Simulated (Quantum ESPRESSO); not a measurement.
# Band-structure run, with input and output: TaN (part 1 of 3)

TaN (P6₃mc, 4 atoms in the cell), computed with Kohn-Sham DFT of a periodic cell, PBE, spin-orbit coupling, PseudoDojo 0.4 FR PBE standard, no spin polarisation (Quantum ESPRESSO 7.5).

The structure derives from an entry of the Crystallography Open Database.

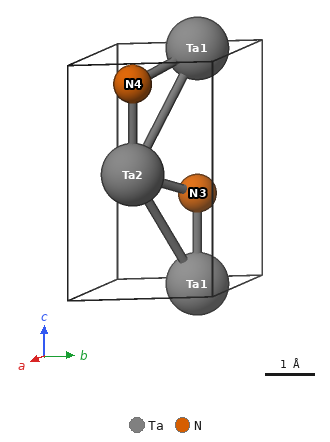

**Figure 1.** The input geometry (ball-and-stick view of the cell of the calculation, seen slightly off an axis; atoms are numbered from 1 in the order of the input).

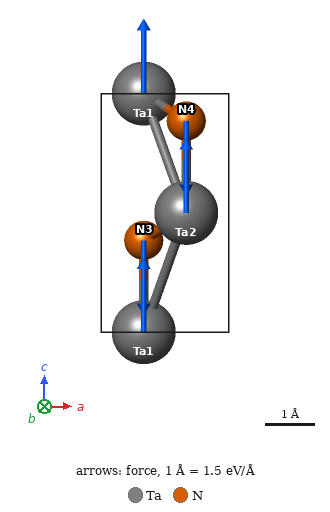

**Figure 2.** Forces on the atoms as blue arrows (ball-and-stick view of the cell of the calculation, along the b axis; atoms are numbered from 1 in the order of the input). The largest act on Ta2 (2.33 eV/Å); N3 (2.33 eV/Å); Ta1 (2.33 eV/Å); N4 (2.33 eV/Å). The geometry is not a stationary point of this energy.

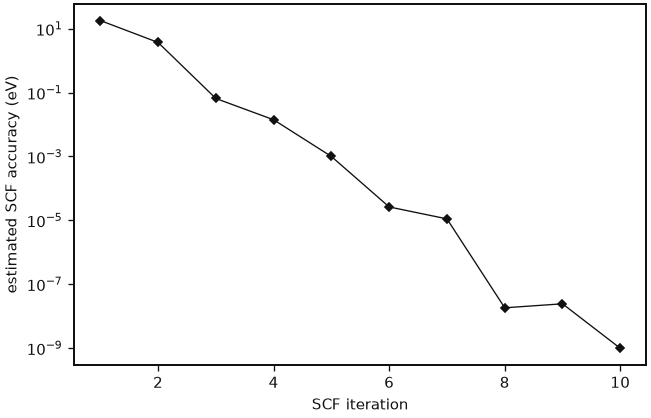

**Figure 3.** Convergence of the self-consistent field: estimated SCF accuracy against the iteration. The field takes 10 iterations in all.

The input and output of the run follow.

### The input
```
&CONTROL
  calculation = 'scf'
  prefix = 'pwscf'
  outdir = './tmp'
  pseudo_dir = './pseudo'
  tprnfor = .true.
  tstress = .true.
  disk_io = 'low'
/
&SYSTEM
  ibrav = 0
  celldm(1) = 8
  nat = 4
  ntyp = 2
  ecutwfc = 84
  nbnd = 52
  occupations = 'smearing'
  smearing = 'fd'
  degauss = 0.00367493
  noncolin = .true.
  lspinorb = .true.
/
&ELECTRONS
  conv_thr = 8d-10
  electron_maxstep = 120
  mixing_beta = 0.5
/
ATOMIC_SPECIES
Ta   180.9479 Ta.upf
N     14.0070 N.upf
CELL_PARAMETERS alat
  0.7204585668937   0.0000000000000   0.0000000000000
 -0.3602292834469   0.6239354217212   0.0000000000000
  0.0000000000000   0.0000000000000   1.1669062433665
ATOMIC_POSITIONS crystal
Ta     0.3333333333    0.6666666667    0.0000000000
Ta     0.6666666667    0.3333333333    0.5000000000
N      0.3333333333    0.6666666667    0.3850000000
N      0.6666666667    0.3333333333    0.8850000000
K_POINTS automatic
10 10 6 0 0 0
```

### File pp_density.in
```
&INPUTPP
  prefix = 'pwscf'
  outdir = './tmp'
  filplot = 'density.dat'
  plot_num = 0
/
&PLOT
  nfile = 1
  filepp(1) = 'density.dat'
  iflag = 3
  output_format = 6
  fileout = 'density.cube'
/
```

### File pp_potential.in
```
&INPUTPP
  prefix = 'pwscf'
  outdir = './tmp'
  filplot = 'potential.dat'
  plot_num = 11
/
&PLOT
  nfile = 1
  filepp(1) = 'potential.dat'
  iflag = 3
  output_format = 6
  fileout = 'potential.cube'
/
```

### File bands.in
```
&CONTROL
  calculation = 'bands'
  prefix = 'pwscf'
  outdir = './tmp'
  pseudo_dir = './pseudo'
  disk_io = 'low'
  verbosity = 'high'
/
&SYSTEM
  ibrav = 0
  celldm(1) = 8
  nat = 4
  ntyp = 2
  ecutwfc = 84
  nbnd = 52
  occupations = 'smearing'
  smearing = 'fd'
  degauss = 0.00367493
  noncolin = .true.
  lspinorb = .true.
/
&ELECTRONS
  conv_thr = 1d-08
  electron_maxstep = 120
  mixing_beta = 0.5
  diago_full_acc = .true.
  startingwfc = 'random'
/
ATOMIC_SPECIES
Ta   180.9479 Ta.upf
N     14.0070 N.upf
CELL_PARAMETERS alat
  0.7204585668937   0.0000000000000   0.0000000000000
 -0.3602292834469   0.6239354217212   0.0000000000000
  0.0000000000000   0.0000000000000   1.1669062433665
ATOMIC_POSITIONS crystal
Ta     0.3333333333    0.6666666667    0.0000000000
Ta     0.6666666667    0.3333333333    0.5000000000
N      0.3333333333    0.6666666667    0.3850000000
N      0.6666666667    0.3333333333    0.8850000000
K_POINTS crystal
60
 0.0000000000  0.0000000000  0.0000000000 1
 0.0714285714  0.0000000000  0.0000000000 1
 0.1428571429  0.0000000000  0.0000000000 1
 0.2142857143  0.0000000000  0.0000000000 1
 0.2857142857  0.0000000000  0.0000000000 1
 0.3571428571  0.0000000000  0.0000000000 1
 0.4285714286  0.0000000000  0.0000000000 1
 0.5000000000  0.0000000000  0.0000000000 1
 0.4583333333  0.0833333333  0.0000000000 1
 0.4166666667  0.1666666667  0.0000000000 1
 0.3750000000  0.2500000000  0.0000000000 1
 0.3333333333  0.3333333333  0.0000000000 1
 0.2962962963  0.2962962963  0.0000000000 1
 0.2592592593  0.2592592593  0.0000000000 1
 0.2222222222  0.2222222222  0.0000000000 1
 0.1851851852  0.1851851852  0.0000000000 1
 0.1481481481  0.1481481481  0.0000000000 1
 0.1111111111  0.1111111111  0.0000000000 1
 0.0740740741  0.0740740741  0.0000000000 1
 0.0370370370  0.0370370370  0.0000000000 1
 0.0000000000  0.0000000000  0.0000000000 1
 0.0000000000  0.0000000000  0.1250000000 1
 0.0000000000  0.0000000000  0.2500000000 1
 0.0000000000  0.0000000000  0.3750000000 1
 0.0000000000  0.0000000000  0.5000000000 1
 0.0625000000  0.0000000000  0.5000000000 1
 0.1250000000  0.0000000000  0.5000000000 1
 0.1875000000  0.0000000000  0.5000000000 1
 0.2500000000  0.0000000000  0.5000000000 1
 0.3125000000  0.0000000000  0.5000000000 1
 0.3750000000  0.0000000000  0.5000000000 1
 0.4375000000  0.0000000000  0.5000000000 1
 0.5000000000  0.0000000000  0.5000000000 1
 0.4666666667  0.0666666667  0.5000000000 1
 0.4333333333  0.1333333333  0.5000000000 1
 0.4000000000  0.2000000000  0.5000000000 1
 0.3666666667  0.2666666667  0.5000000000 1
 0.3333333333  0.3333333333  0.5000000000 1
 0.3030303030  0.3030303030  0.5000000000 1
 0.2727272727  0.2727272727  0.5000000000 1
 0.2424242424  0.2424242424  0.5000000000 1
 0.2121212121  0.2121212121  0.5000000000 1
 0.1818181818  0.1818181818  0.5000000000 1
 0.1515151515  0.1515151515  0.5000000000 1
 0.1212121212  0.1212121212  0.5000000000 1
 0.0909090909  0.0909090909  0.5000000000 1
 0.0606060606  0.0606060606  0.5000000000 1
 0.0303030303  0.0303030303  0.5000000000 1
 0.0000000000  0.0000000000  0.5000000000 1
 0.5000000000  0.0000000000  0.5000000000 1
 0.5000000000  0.0000000000  0.4000000000 1
 0.5000000000  0.0000000000  0.3000000000 1
 0.5000000000  0.0000000000  0.2000000000 1
 0.5000000000  0.0000000000  0.1000000000 1
 0.5000000000  0.0000000000  0.0000000000 1
 0.3333333333  0.3333333333  0.0000000000 1
 0.3333333333  0.3333333333  0.1250000000 1
 0.3333333333  0.3333333333  0.2500000000 1
 0.3333333333  0.3333333333  0.3750000000 1
 0.3333333333  0.3333333333  0.5000000000 1
```

Launched with:
```bash
OMP_NUM_THREADS=1 pw.x -in pw.in > pw.out
OMP_NUM_THREADS=1 pp.x -in pp_density.in > pp_density.out
OMP_NUM_THREADS=1 pp.x -in pp_potential.in > pp_potential.out
OMP_NUM_THREADS=1 pw.x -in bands.in > bands.out
```

### What the program printed
```
This program is part of the open-source Quantum ESPRESSO suite
     for quantum simulation of materials; please cite
         "P. Giannozzi et al., J. Phys.:Condens. Matter 21 395502 (2009);
         "P. Giannozzi et al., J. Phys.:Condens. Matter 29 465901 (2017);
         "P. Giannozzi et al., J. Chem. Phys. 152 154105 (2020);
          URL
     in publications or presentations arising from this work. More details at

     Message from routine setup:
     using ibrav=0 with symmetry is DISCOURAGED, use correct ibrav instead

     G-vector sticks info
     --------------------
     sticks:   dense  smooth     PW     G-vecs:    dense   smooth      PW
     Sum         769     769    223                27871    27871    4367

     Using Slab Decomposition

     bravais-lattice index     =            0
     lattice parameter (alat)  =       8.0000  a.u.
     unit-cell volume          =     268.5682 (a.u.)^3
     number of atoms/cell      =            4
     number of atomic types    =            2
     number of electrons       =        36.00
     number of Kohn-Sham states=           52
     kinetic-energy cutoff     =      84.0000  Ry
     charge density cutoff     =     336.0000  Ry
     scf convergence threshold =      8.0E-10
     mixing beta               =       0.5000
     number of iterations used =            8  plain     mixing
     Exchange-correlation= PBE
                           (   1   4   3   4   0   0   0)
     Non magnetic calculation with spin-orbit

     celldm(1)=   8.000000  celldm(2)=   0.000000  celldm(3)=   0.000000
     celldm(4)=   0.000000  celldm(5)=   0.000000  celldm(6)=   0.000000

     crystal axes: (cart. coord. in units of alat)
               a(1) = (   0.720459   0.000000   0.000000 )
               a(2) = (  -0.360229   0.623935   0.000000 )
               a(3) = (   0.000000   0.000000   1.166906 )

     reciprocal axes: (cart. coord. in units 2 pi/alat)
               b(1) = (  1.388005  0.801365 -0.000000 )
               b(2) = (  0.000000  1.602730  0.000000 )
               b(3) = (  0.000000 -0.000000  0.856967 )

     PseudoPot. # 1 for Ta read from file:
     Ta.upf
     Pseudo is Norm-conserving + core correction, Zval = 13.0
     Generated using ONCVPSP code by D. R. Hamann
     Using radial grid of 1484 points, 14 beta functions with:
                l(1) =   0
                l(2) =   0
                l(3) =   1
                l(4) =   1
                l(5) =   1
                l(6) =   1
                l(7) =   2
                l(8) =   2
                l(9) =   2
               l(10) =   2
               l(11) =   3
               l(12) =   3
               l(13) =   3
               l(14) =   3

     PseudoPot. # 2 for N  read from file:
     N.upf
     Pseudo is Norm-conserving + core correction, Zval =  5.0
     Generated using ONCVPSP code by D. R. Hamann
     Using radial grid of 1058 points,  6 beta functions with:
                l(1) =   0
                l(2) =   0
                l(3) =   1
                l(4) =   1
                l(5) =   1
                l(6) =   1

     atomic species   valence    mass     pseudopotential
     Ta               13.00   180.94790     Ta( 1.00)
     N                 5.00    14.00700     N ( 1.00)

     12 Sym. Ops. (no inversion) found ( 6 have fractional translation)

   Cartesian axes

     site n.     atom                  positions (alat units)
         1        Ta     tau(   1) = (  -0.0000000   0.4159569   0.0000000  )
         2        Ta     tau(   2) = (   0.3602293   0.2079785   0.5834531  )
         3        N      tau(   3) = (  -0.0000000   0.4159569   0.4492589  )
         4        N      tau(   4) = (   0.3602293   0.2079785   1.0327120  )

     number of k points=    56  Fermi-Dirac smearing, width (Ry)=  0.0037
                       cart. coord. in units 2pi/alat
        k(    1) = (   0.0000000   0.0000000   0.0000000), wk =   0.0016667
        k(    2) = (   0.0000000   0.0000000   0.1428278), wk =   0.0033333
        k(    3) = (   0.0000000   0.0000000   0.2856556), wk =   0.0033333
        k(    4) = (   0.0000000   0.0000000  -0.4284834), wk =   0.0016667
        k(    5) = (   0.0000000   0.1602730   0.0000000), wk =   0.0100000
        k(    6) = (   0.0000000   0.1602730   0.1428278), wk =   0.0200000
        k(    7) = (   0.0000000   0.1602730   0.2856556), wk =   0.0200000
        k(    8) = (   0.0000000   0.1602730  -0.4284834), wk =   0.0100000
        k(    9) = (   0.0000000   0.3205460   0.0000000), wk =   0.0100000
        k(   10) = (   0.0000000   0.3205460   0.1428278), wk =   0.0200000
        k(   11) = (   0.0000000   0.3205460   0.2856556), wk =   0.0200000
        k(   12) = (   0.0000000   0.3205460  -0.4284834), wk =   0.0100000
        k(   13) = (   0.0000000   0.4808190   0.0000000), wk =   0.0100000
        k(   14) = (   0.0000000   0.4808190   0.1428278), wk =   0.0200000
        k(   15) = (   0.0000000   0.4808190   0.2856556), wk =   0.0200000
        k(   16) = (   0.0000000   0.4808190  -0.4284834), wk =   0.0100000
        k(   17) = (   0.0000000   0.6410920   0.0000000), wk =   0.0100000
        k(   18) = (   0.0000000   0.6410920   0.1428278), wk =   0.0200000
        k(   19) = (   0.0000000   0.6410920   0.2856556), wk =   0.0200000
        k(   20) = (   0.0000000   0.6410920  -0.4284834), wk =   0.0100000
        k(   21) = (   0.0000000  -0.8013650   0.0000000), wk =   0.0050000
        k(   22) = (   0.0000000  -0.8013650   0.1428278), wk =   0.0100000
        k(   23) = (   0.0000000  -0.8013650   0.2856556), wk =   0.0100000
        k(   24) = (   0.0000000  -0.8013650  -0.4284834), wk =   0.0050000
        k(   25) = (   0.1388005   0.2404095   0.0000000), wk =   0.0100000
        k(   26) = (   0.1388005   0.2404095   0.1428278), wk =   0.0200000
        k(   27) = (   0.1388005   0.2404095   0.2856556), wk =   0.0200000
        k(   28) = (   0.1388005   0.2404095  -0.4284834), wk =   0.0100000
        k(   29) = (   0.1388005   0.4006825   0.0000000), wk =   0.0200000
        k(   30) = (   0.1388005   0.4006825   0.1428278), wk =   0.0400000
        k(   31) = (   0.1388005   0.4006825   0.2856556), wk =   0.0400000
        k(   32) = (   0.1388005   0.4006825  -0.4284834), wk =   0.0200000
        k(   33) = (   0.1388005   0.5609555   0.0000000), wk =   0.0200000
        k(   34) = (   0.1388005   0.5609555   0.1428278), wk =   0.0400000
        k(   35) = (   0.1388005   0.5609555   0.2856556), wk =   0.0400000
        k(   36) = (   0.1388005   0.5609555  -0.4284834), wk =   0.0200000
        k(   37) = (   0.1388005   0.7212285   0.0000000), wk =   0.0200000
        k(   38) = (   0.1388005   0.7212285   0.1428278), wk =   0.0400000
        k(   39) = (   0.1388005   0.7212285   0.2856556), wk =   0.0400000
        k(   40) = (   0.1388005   0.7212285  -0.4284834), wk =   0.0200000
        k(   41) = (   0.2776010   0.4808190   0.0000000), wk =   0.0100000
        k(   42) = (   0.2776010   0.4808190   0.1428278), wk =   0.0200000
        k(   43) = (   0.2776010   0.4808190   0.2856556), wk =   0.0200000
        k(   44) = (   0.2776010   0.4808190  -0.4284834), wk =   0.0100000
        k(   45) = (   0.2776010   0.6410920   0.0000000), wk =   0.0200000
        k(   46) = (   0.2776010   0.6410920   0.1428278), wk =   0.0400000
        k(   47) = (   0.2776010   0.6410920   0.2856556), wk =   0.0400000
        k(   48) = (   0.2776010   0.6410920  -0.4284834), wk =   0.0200000
        k(   49) = (   0.2776010   0.8013650   0.0000000), wk =   0.0100000
        k(   50) = (   0.2776010   0.8013650   0.1428278), wk =   0.0200000
        k(   51) = (   0.2776010   0.8013650   0.2856556), wk =   0.0200000
        k(   52) = (   0.2776010   0.8013650  -0.4284834), wk =   0.0100000
        k(   53) = (   0.4164015   0.7212285   0.0000000), wk =   0.0100000
        k(   54) = (   0.4164015   0.7212285   0.1428278), wk =   0.0200000
        k(   55) = (   0.4164015   0.7212285   0.2856556), wk =   0.0200000
        k(   56) = (   0.4164015   0.7212285  -0.4284834), wk =   0.0100000

     Dense  grid:    27871 G-vectors     FFT dimensions: (  36,  36,  60)

     Initial potential from superposition of free atoms

     starting charge      35.9981, renormalised to      36.0000
     Starting wfcs are   56 randomized atomic wfcs

     Self-consistent Calculation

     iteration #  1     ecut=    84.00 Ry     beta= 0.50
     Davidson diagonalization with overlap
     ethr =  1.00E-02,  avg # of iterations =  3.0

     total energy              =    -301.80193142 Ry
     estimated scf accuracy    <       1.32582059 Ry

     iteration #  2     ecut=    84.00 Ry     beta= 0.50
     Davidson diagonalization with overlap
     ethr =  3.68E-03,  avg # of iterations =  2.3

     total energy              =    -302.20443176 Ry
     estimated scf accuracy    <       0.27443768 Ry

     iteration #  3     ecut=    84.00 Ry     beta= 0.50
     Davidson diagonalization with overlap
     ethr =  7.62E-04,  avg # of iterations =  2.0

     total energy              =    -302.25187635 Ry
     estimated scf accuracy    <       0.00480321 Ry

     iteration #  4     ecut=    84.00 Ry     beta= 0.50
     Davidson diagonalization with overlap
     ethr =  1.33E-05,  avg # of iterations =  7.6

     total energy              =    -302.25296132 Ry
     estimated scf accuracy    <       0.00101038 Ry

     iteration #  5     ecut=    84.00 Ry     beta= 0.50
     Davidson diagonalization with overlap
     ethr =  2.81E-06,  avg # of iterations =  4.0

     total energy              =    -302.25322155 Ry
     estimated scf accuracy    <       0.00007268 Ry

     iteration #  6     ecut=    84.00 Ry     beta= 0.50
     Davidson diagonalization with overlap
     ethr =  2.02E-07,  avg # of iterations =  2.0

     total energy              =    -302.25323620 Ry
     estimated scf accuracy    <       0.00000194 Ry

     iteration #  7     ecut=    84.00 Ry     beta= 0.50
     Davidson diagonalization with overlap
     ethr =  5.40E-09,  avg # of iterations =  2.7

     total energy              =    -302.25323604 Ry
     estimated scf accuracy    <       0.00000079 Ry

     iteration #  8     ecut=    84.00 Ry     beta= 0.50
     Davidson diagonalization with overlap
     ethr =  2.20E-09,  avg # of iterations =  2.2

     total energy              =    -302.25323620 Ry
     estimated scf accuracy    <          1.3E-09 Ry

     iteration #  9     ecut=    84.00 Ry     beta= 0.50
     Davidson diagonalization with overlap
     ethr =  3.60E-12,  avg # of iterations =  5.6

     total energy              =    -302.25323620 Ry
     estimated scf accuracy    <          1.8E-09 Ry

     iteration # 10     ecut=    84.00 Ry     beta= 0.50
     Davidson diagonalization with overlap
     ethr =  3.60E-12,  avg # of iterations =  2.0

     End of self-consistent calculation

          k = 0.0000 0.0000 0.0000 (  3477 PWs)   bands (ev):

   -45.6062 -45.6062 -45.5103 -45.5103 -18.7911 -18.7911 -18.4405 -18.4405
   -10.9618 -10.9618 -10.0410 -10.0410  -9.8030  -9.8030  -9.7511  -9.7511
     3.2950   3.2950   4.9078   4.9078  13.6810  13.6810  13.7371  13.7371
    14.0512  14.0512  14.4573  14.4573  14.6899  14.6899  15.1736  15.1736
    21.7633  21.7633  21.8026  21.8026  22.1697  22.1697  24.5498  24.5498
    25.2499  25.2499  25.4433  25.4433  27.0698  27.0698  28.1521  28.1521
    29.1057  29.1057  29.3243  29.3243

          k = 0.0000 0.0000 0.1428 (  3507 PWs)   bands (ev):
```

Run time: the PBE band structure with spin-orbit coupling behind this (4 atoms in its input) took 17 min (wall time) on one thread of Arm Neoverse V1. The host was shared with other jobs.
